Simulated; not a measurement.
# What a change does: single-point calculation on As

System: As (P4/mmm, 1 atom in the cell).
Method of run 1: DFT LDA, scalar-relativistic, plane waves, PAW, no spin polarisation.

The structure derives from a Materials Project entry. Text and figures count atoms from 1; the logs count them from 0 in places.

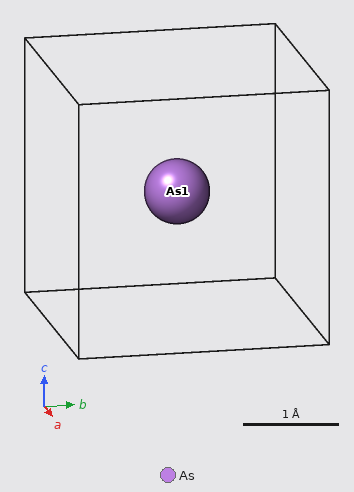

**Figure 1.** The structure as given in the input (ball-and-stick view of the cell of the calculation, seen slightly off an axis; atoms are numbered from 1 in the order of the input).

## Input file, run 1
```yaml
crystal:
  lattice:
    - [2.7036817444, 0.0, 0.0]
    - [0.0, 2.7036817444, 0.0]
    - [0.0, 0.0, 2.7847921967]
  atoms:
    - { symbol: As, position: [0.5, 0.5, 0.5] }
basis:
  ecutwfc: 420
kpoints:
  mp_grid: { grid: [18, 18, 18] }
hamiltonian:
  xc: lda
scf:
  occupations: { method: gaussian, width: 0.15 }
output:
  forces: true
  stress: true
  eigenvalues: true
```

Launched with:
```bash
dft run input.yaml --threads 1 --pin off --max-ram 1228MiB --backend cpu --events-out ev --progress --plain --runs-dir out
```

Hardware: 1 thread of an Arm (aarch64) CPU, shared host.

## Output, shortened to warnings, some set-up lines, iterations and results (run 1)
```
Basis set: ecut = 420 eV, 405 PW (Γ)
Symmetry: 16 space group operations
k-points: 550 of 5832
Initial density: superposition of atomic densities (neutral atoms: chi_scale 0, normalization atom), corrected by the library's trained network
[...]
SCF iter   1: F=—  HF=-4773.576284 eV  |F-HF|=—  |Δ(HF+E_count)|=         —  Δρ=4.99e-3  dr2=3.34e-3  ethr=1.77e-3  ⟨swp⟩=5.1  Hψ=39441  notcnv=0
SCF iter   2: F=—  HF=-4773.575110 eV  |F-HF|=—  |Δ(HF+E_count)|=   1.17e-3  Δρ=2.91e-3  dr2=1.32e-3  ethr=2.23e-5  ⟨swp⟩=1.0  Hψ=11001  notcnv=0
SCF iter   3: F=—  HF=-4773.574495 eV  |F-HF|=—  |Δ(HF+E_count)|=   6.14e-4  Δρ=2.01e-4  dr2=7.49e-6  ethr=8.82e-6  ⟨swp⟩=2.1  Hψ=7770  notcnv=0
SCF iter   4: F=—  HF=-4773.574490 eV  |F-HF|=—  |Δ(HF+E_count)|=   5.54e-6  Δρ=4.23e-5  dr2=4.02e-7  ethr=5.00e-8  ⟨swp⟩=2.0  Hψ=10309  notcnv=0
SCF iter   5: F=—  HF=-4773.574489 eV  |F-HF|=—  |Δ(HF+E_count)|=   4.74e-7  Δρ=1.11e-5  dr2=2.41e-8  ethr=2.68e-9  ⟨swp⟩=2.0  Hψ=10508  notcnv=0
SCF iter   6: F=-4773.574489 eV  HF=-4773.574489 eV  |F-HF|=1.31e-8  |Δ(HF+E_count)|=   8.06e-8  Δρ=2.09e-6  dr2=8.87e-10  ethr=1.60e-10  ⟨swp⟩=5.8  Hψ=29209  notcnv=0
SCF 1 converged in 6 iterations: F = -4773.574489 eV  dr2 = 8.87e-10
SCF converged after 6 iterations
Free energy (F): -4773.574489 eV
Harris-Foulkes:  -4773.574489 eV  (|F-HF|=1.31e-8)
Internal energy: -4773.569706 eV  (E = F + TS)
E sigma→0 (E₀):  -4773.572098 eV
Entropy (-TS):   -0.004783 eV (-4.783 meV/atom)
Fermi energy:    10.898330 eV
--- Per-component energies (eV) ---
  E_band       = -227.358583
  E_kinetic    = 102.843092
  E_local      = -1583.221718  (includes V_loc(G=0)·N_el)
  E_nonlocal   = -665.426623
  E_hartree    = 885.171833
  E_xc         = -79.024175
  E_vxc        = -79.604675  (∫ρ·V_xc dr)
  E_paw        = -1753.135741  (= ΣΔE_a)
  E_vpaw       = 227.709287  (= ΣTr[D̂ρ^β])
  E_aug_tail   = 0.000009  (compensation charges beyond the density's cutoff)
  E_ewald      = -1682.851614
  E_core_change = 2.075230  (= ΣΔE_core)
  E_smearing   = -0.004783  (= −TS)
  E_closure    = 0.000000  (closes the sum)
  Σ components = -4773.574489   (vs F -4773.574489, Δ=0.00e0)
--- Forces (eV/Å), atoms counted from 1 ---
  atom   1  As     0.00000000    -0.00000000     0.00000000
  max |Σ_I F_I| component: 5.42e-31 eV/Å
--- Stress (GPa, compression-positive) ---
       -3.688075       0.000000       0.000000
        0.000000      -3.688075       0.000000
        0.000000       0.000000      -7.466987
  P = ⅓ Tr σ = -4.9477 GPa (-49.477 kbar)
```

Run 2 used a changed input.

## The two runs side by side

| quantity | run 1 | run 2 |
| --- | --- | --- |
| outcome | converged | converged |
| free energy per atom (eV) | −4773.5745 | −4773.5918 |
| energy per atom, smearing taken to zero (eV) | −4773.5721 | −4773.5892 |
| gap on the mesh (eV) | 0.00 | 0.00 |
| pressure (GPa) | −4.95 | −0.07 |
| volume per atom (Å³) | 20.36 | 19.17 |
| largest force (eV/Å) | 0.000 | 0.000 |
| SCF iterations | 6 | 6 |
| irreducible k-points | 550 | 550 |
| plane waves at Γ | 405 | 381 |
| wall time (shared host) | 8 s | 7.7 s |

What was changed in the input?

The change (lines with − go, lines with + come):
```diff
-    - [0.0, 0.0, 2.7847921967]
+    - [0.0, 0.0, 2.6225712921]
```

With the same functional and potentials, run 2 lies 17.3 meV per atom lower. The pressure goes from −4.95 to −0.07 GPa. The volume per atom goes from 20.36 to 19.17 Å³. The number of SCF iterations is the same. The plane waves at Γ go from 405 to 381.

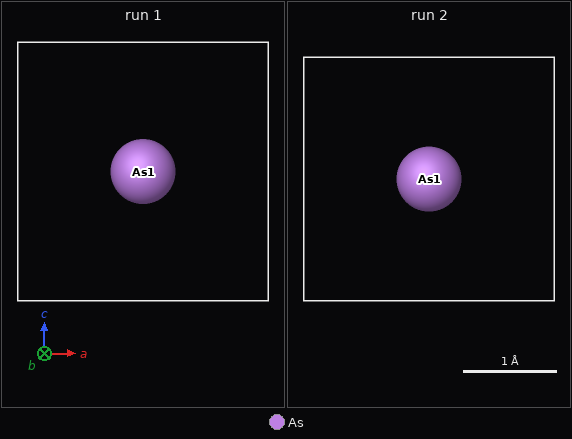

**Figure 2.** The two input geometries at one scale (ball-and-stick view of the cell of the calculation, along the b axis). The atoms keep their places relative to the cell (all moves are under 0.005 Å). The drawn cell changes as follows: a = b stay at 2.704 Å, c 2.785 → 2.623 Å (−5.8 %); the volume changes by −5.8 %. Among the contacts that change: As1–As1 2.785 → 2.623 Å.

## Output, shortened to warnings, some set-up lines, iterations and results (run 2)
```
Basis set: ecut = 420 eV, 381 PW (Γ)
Symmetry: 16 space group operations
k-points: 550 of 5832
Initial density: superposition of atomic densities (neutral atoms: chi_scale 0, normalization atom), corrected by the library's trained network
[...]
SCF iter   1: F=—  HF=-4773.593720 eV  |F-HF|=—  |Δ(HF+E_count)|=         —  Δρ=5.24e-3  dr2=3.44e-3  ethr=1.77e-3  ⟨swp⟩=5.1  Hψ=39606  notcnv=0
SCF iter   2: F=—  HF=-4773.592489 eV  |F-HF|=—  |Δ(HF+E_count)|=   1.23e-3  Δρ=3.08e-3  dr2=1.40e-3  ethr=2.29e-5  ⟨swp⟩=1.0  Hψ=11001  notcnv=0
SCF iter   3: F=—  HF=-4773.591843 eV  |F-HF|=—  |Δ(HF+E_count)|=   6.46e-4  Δρ=1.60e-4  dr2=4.24e-6  ethr=9.30e-6  ⟨swp⟩=2.0  Hψ=7653  notcnv=0
SCF iter   4: F=—  HF=-4773.591838 eV  |F-HF|=—  |Δ(HF+E_count)|=   5.28e-6  Δρ=4.06e-5  dr2=1.51e-7  ethr=2.82e-8  ⟨swp⟩=2.1  Hψ=9669  notcnv=0
SCF iter   5: F=-4773.591838 eV  HF=-4773.591838 eV  |F-HF|=8.76e-8  |Δ(HF+E_count)|=   2.02e-7  Δρ=1.29e-5  dr2=3.23e-8  ethr=1.00e-9  ⟨swp⟩=2.0  Hψ=10517  notcnv=0
SCF iter   6: F=-4773.591838 eV  HF=-4773.591838 eV  |F-HF|=7.55e-11  |Δ(HF+E_count)|=   4.34e-8  Δρ=1.64e-6  dr2=3.78e-10  ethr=2.15e-10  ⟨swp⟩=3.2  Hψ=26171  notcnv=0
SCF 1 converged in 6 iterations: F = -4773.591838 eV  dr2 = 3.78e-10
SCF converged after 6 iterations
Free energy (F): -4773.591838 eV
Harris-Foulkes:  -4773.591838 eV  (|F-HF|=7.55e-11)
Internal energy: -4773.586520 eV  (E = F + TS)
E sigma→0 (E₀):  -4773.589179 eV
Entropy (-TS):   -0.005318 eV (-5.318 meV/atom)
Fermi energy:    11.936335 eV
--- Per-component energies (eV) ---
  E_band       = -213.506682
  E_kinetic    = 103.889947
  E_local      = -1529.885903  (includes V_loc(G=0)·N_el)
  E_nonlocal   = -665.303216
  E_hartree    = 865.249869
  E_xc         = -79.538642
  E_vxc        = -80.277283  (∫ρ·V_xc dr)
  E_paw        = -1753.245367  (= ΣΔE_a)
  E_vpaw       = 227.569140  (= ΣTr[D̂ρ^β])
  E_aug_tail   = 0.000010  (compensation charges beyond the density's cutoff)
  E_ewald      = -1716.828448
  E_core_change = 2.075230  (= ΣΔE_core)
  E_smearing   = -0.005318  (= −TS)
  E_closure    = 0.000000  (closes the sum)
  Σ components = -4773.591838   (vs F -4773.591838, Δ=0.00e0)
--- Forces (eV/Å), atoms counted from 1 ---
  atom   1  As    -0.00000000     0.00000000     0.00000000
  max |Σ_I F_I| component: 4.93e-32 eV/Å
--- Stress (GPa, compression-positive) ---
       -2.128377       0.000000       0.000000
        0.000000      -2.128377       0.000000
        0.000000       0.000000       4.053612
  P = ⅓ Tr σ = -0.0677 GPa (-0.677 kbar)
```
